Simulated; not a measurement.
**Energy of PtSe2 along a shift of atoms along one path**

System: PtSe2 (Cm, 3 atoms in the cell).
Method: DFT PBE, scalar-relativistic, plane waves, PAW, no spin polarisation.

The 5 runs differ only in the geometry, by a shift of atoms along one path in a fixed cell. The shift s is measured from run 3: Se2 moves along the Cartesian direction (0.00, 1.00, 0.00), and Se3 with it in fixed proportion. The structure derives from an entry of the Crystallography Open Database.

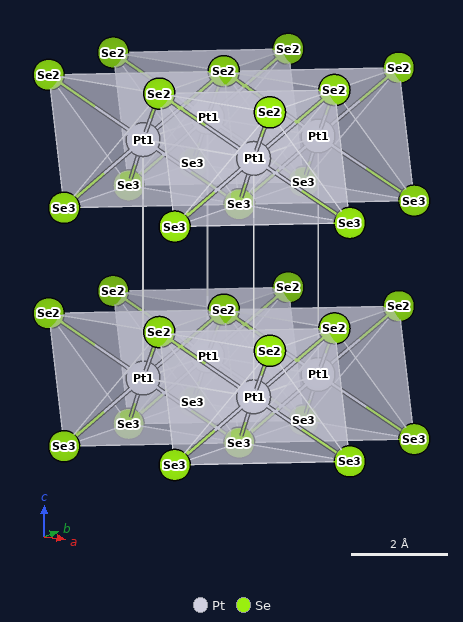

Figure 1. The structure of run 3 (polyhedral view of the cell of the calculation, seen slightly off an axis; polyhedra are completed across the faces of the cell; atoms are numbered from 1 in the order of the input). An atom can appear more than once, as a periodic image.

**Input of run 3**
```yaml
crystal:
  lattice:
    - [3.7240006046, 0.0, 0.0]
    - [-1.8620003023, 3.2250791273, 0.0]
    - [0.0, 0.0, 5.062]
  atoms:
    - { symbol: Pt, position: [0.0, 0.0, 0.0] }
    - { symbol: Se, position: [0.3372092072, 0.6744184145, 0.25] }
    - { symbol: Se, position: [0.6705425406, 0.3410850811, 0.75] }
basis:
  ecutwfc: 420
kpoints:
  mp_grid: { grid: [12, 12, 10] }
hamiltonian:
  xc: pbe
scf:
  occupations: { method: gaussian, width: 0.15 }
output:
  forces: true
  stress: true
  eigenvalues: true
```

Command:
```bash
dft run input.yaml --threads 1 --pin off --max-ram 2560MiB --backend cpu --events-out ev --progress --plain --runs-dir out
```

Run 4 differs from it as follows:
```diff
-    - { symbol: Se, position: [0.3372092072, 0.6744184145, 0.25] }
-    - { symbol: Se, position: [0.6705425406, 0.3410850811, 0.75] }
+    - { symbol: Se, position: [0.344960955, 0.68992191, 0.25] }
+    - { symbol: Se, position: [0.6782942884, 0.3565885767, 0.75] }
```

**Results, with one run withheld**

```csv
run,shift s of Se2 (Å),"free energy per atom, from the lowest run given (meV)",pressure (GPa),force along the path (eV/Å)
1,−0.1250,25.55,7.96,1.639
2,−0.0750,5.10,7.47,0.817
3,0.0000,0.00,7.35,−0.408
4,0.0500,?,?,?
5,0.0625,19.16,7.81,−1.432
```

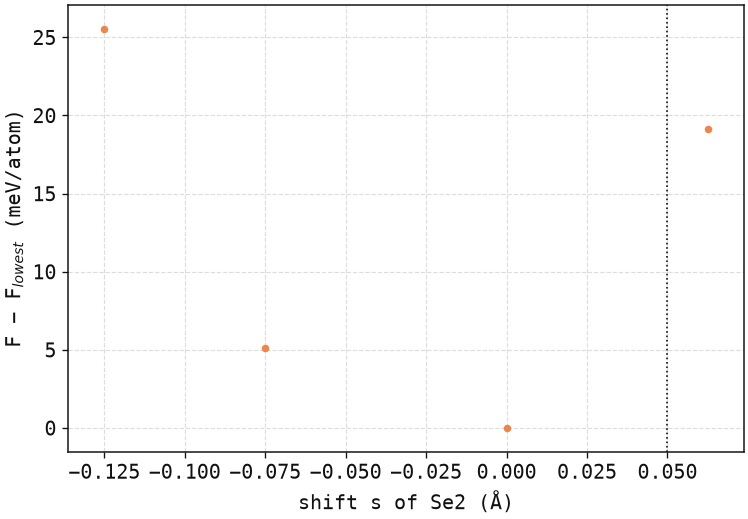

Figure 2. Free energy per atom of the runs given; the dotted line marks run 4.

What should run 4 give?

A quadratic polynomial in the coordinate, fitted to the 4 runs given, misses them by at most 0.01 meV per atom. With x = s + 0.0344, it reads F = −1.4678 − 51.231 x + 2725.8 x² (meV per atom). At run 4 it gives 13.63 meV per atom, and the run itself gives 13.62. The slope of the fit gives a force −dF/ds of −1.227 eV/Å along the path (summed over the atoms that move), and the printed forces give −1.227 eV/Å. The fit has its minimum at s = −0.0250 Å.

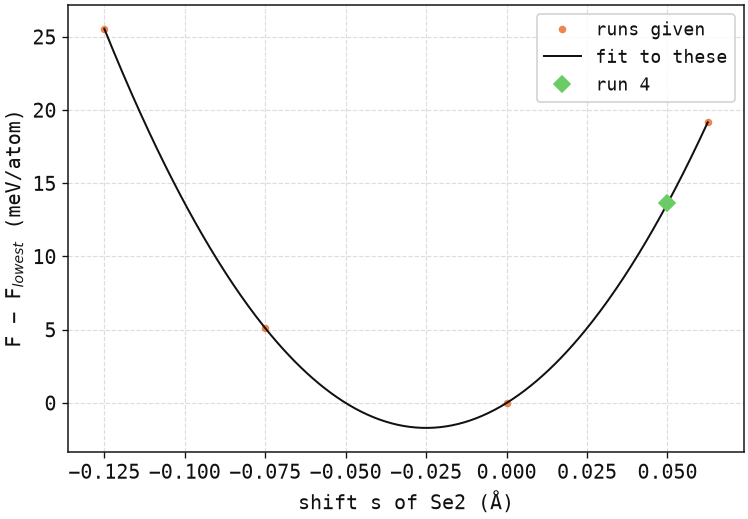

Figure 3. The fit and the withheld run.

**Output, shortened to warnings, some set-up lines, iterations and results (run 4)**
```
Basis set: ecut = 420 eV, 1205 PW (Γ), exchange–correlation on 50×50×72 points (8 copies of the dense FFT grid, shifted against one another)
Symmetry: 2 space group operations
k-points: 398 of 1440 (time reversal used)
Initial density: superposition of atomic densities (neutral atoms: chi_scale 0, normalization atom), corrected by the library's trained network
[...]
SCF iter   1: F=—  HF=-23462.209209 eV  |F-HF|=—  |Δ(HF+E_count)|=         —  Δρ=2.91e-3  dr2=3.72e-3  ethr=1.77e-3  ⟨swp⟩=5.1  Hψ=45129  notcnv=0
SCF iter   2: F=—  HF=-23462.211373 eV  |F-HF|=—  |Δ(HF+E_count)|=   2.16e-3  Δρ=1.72e-3  dr2=2.57e-3  ethr=7.43e-6  ⟨swp⟩=2.0  Hψ=24615  notcnv=0
SCF iter   3: F=—  HF=-23462.210818 eV  |F-HF|=—  |Δ(HF+E_count)|=   5.55e-4  Δρ=3.50e-4  dr2=7.04e-5  ethr=5.15e-6  ⟨swp⟩=2.0  Hψ=15282  notcnv=0
SCF iter   4: F=—  HF=-23462.210805 eV  |F-HF|=—  |Δ(HF+E_count)|=   1.31e-5  Δρ=4.28e-5  dr2=5.67e-7  ethr=1.41e-7  ⟨swp⟩=2.0  Hψ=21131  notcnv=0
SCF iter   5: F=-23462.210806 eV  HF=-23462.210806 eV  |F-HF|=1.95e-8  |Δ(HF+E_count)|=   9.73e-7  Δρ=9.41e-6  dr2=5.87e-8  ethr=1.13e-9  ⟨swp⟩=2.6  Hψ=21577  notcnv=0
SCF iter   6: F=-23462.210806 eV  HF=-23462.210806 eV  |F-HF|=3.94e-9  |Δ(HF+E_count)|=   1.05e-8  Δρ=2.98e-6  dr2=3.98e-9  ethr=1.17e-10  ⟨swp⟩=4.1  Hψ=48821  notcnv=0
SCF 1 converged in 6 iterations: F = -23462.210806 eV  dr2 = 3.98e-9
SCF converged after 6 iterations
Free energy (F): -23462.210806 eV
Harris-Foulkes:  -23462.210806 eV  (|F-HF|=3.94e-9)
Internal energy: -23462.204374 eV  (E = F + TS)
E sigma→0 (E₀):  -23462.207590 eV
Entropy (-TS):   -0.006432 eV (-2.144 meV/atom)
Fermi energy:    13.324150 eV
--- Per-component energies (eV) ---
  E_band       = -958.550341
  E_kinetic    = 876.540659
  E_local      = -6795.538230  (includes V_loc(G=0)·N_el)
  E_nonlocal   = -990.473057
  E_hartree    = 3152.604829
  E_xc         = -471.428361
  E_vxc        = -500.920205  (∫ρ·V_xc dr)
  E_paw        = -13277.953751  (= ΣΔE_a)
  E_vpaw       = 146.631369  (= ΣTr[D̂ρ^β])
  E_aug_tail   = -0.000986  (compensation charges beyond the density's cutoff)
  E_ewald      = -5955.955476
  E_smearing   = -0.006432  (= −TS)
  E_closure    = -0.000000  (closes the sum)
  Σ components = -23462.210806   (vs F -23462.210806, Δ=0.00e0)
--- Forces (eV/Å), atoms counted from 1 ---
  atom   1  Pt     0.00000000     1.22673778     0.00654113
  atom   2  Se     0.00000000    -0.57011643     0.60960047
  atom   3  Se    -0.00000000    -0.65663300    -0.61614138
  max |Σ_I F_I| component: 1.17e-5 eV/Å
--- Stress (GPa, compression-positive) ---
        8.240467      -0.000000      -0.000000
       -0.000000       8.481100       0.296641
       -0.000000       0.296641       6.310482
  P = ⅓ Tr σ = 7.6773 GPa (76.773 kbar)
```

Notes: Spin–orbit coupling is left out, which matters for Pt.

Timing: 5 timed runs behind this (PBE single point; inputs of 3 atoms) took 84 s to 1.8 min of wall time each (median 1.7 min), on one thread of Intel Xeon at 2.5 GHz (Skylake/Cascade Lake). The hosts were shared, and the program was a development build.
